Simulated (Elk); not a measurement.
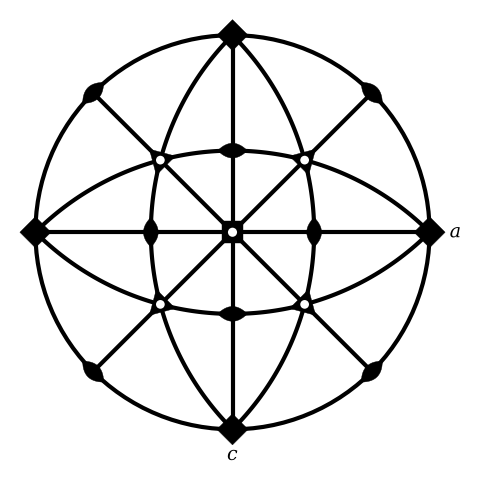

Stereographic projection: heavy lines are mirror planes (a heavy rim: a mirror in the plane of the page); lens, triangle, square and hexagon are 2-, 3-, 4- and 6-fold axes, a lens in an open square is −4, a triangle in an open hexagon −6; thin dashed diameters join the ends of axes that lie in the page; a small open circle marks inversion. The b axis points at the viewer. Computed from the symmetry operations of a computed or model structure of composition ThIn3.

Identify the point group and its elements.

m-3m (Oh), order 48, cubic system: three fourfold axes, four threefold axes, six twofold axes, nine mirror planes, an inversion centre.

Which physical properties does it allow?

It is centrosymmetric, so neither piezoelectric nor pyroelectric; it is not chiral.

Time and hardware: the calculation behind this (4 atoms in its input) took 2.1 min on one thread (processor not recorded).
